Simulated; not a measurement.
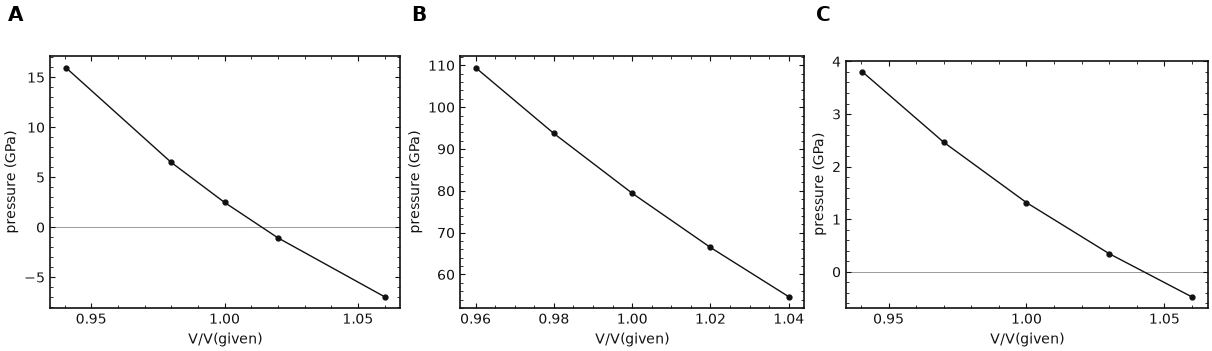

Each panel shows the pressure against V/V(given) for one of these solids: KF, Fm-3m (No. 225), 19.1 Å³/atom; WN, Fm-3m (No. 225), 8.8 Å³/atom; ZnPt, P4/mmm (No. 123), 14.4 Å³/atom.

How it was computed, with an electronic-structure code: periodic Kohn-Sham DFT of a crystal at fixed atoms, scaled to the stated factor times the given cell; pressure positive in compression, energy less spherical unpolarised free atoms. Level: PBE.

Q: Match the panels to the solids.

A: A is ZnPt (pressure from −7.0 GPa to 16.0 GPa); B is WN (pressure from 54.7 GPa to 109.5 GPa); C is KF (pressure from −0.477 GPa to 3.802 GPa).

For WN, limits of the calculation: cell far from its zero-pressure volume; no spin-orbit coupling on heavy atoms; the volumes run don't bracket the minimum of the energy, so any equilibrium value is extrapolated.

For ZnPt, limits of the calculation: field gradient without spin-orbit coupling on heavy atoms; no gap: field gradients move with the k mesh; no spin-orbit coupling on heavy atoms; the atomic fractions, and in a volume scan the shape, are frozen while scaling, which makes layered, chain and framework solids too stiff.

Time and hardware: 15 timed runs behind this (inputs of 2 atoms) took 1.6 to 61 s of wall time each (median 2.8 s), on one thread (processor not recorded). The program was a development build.
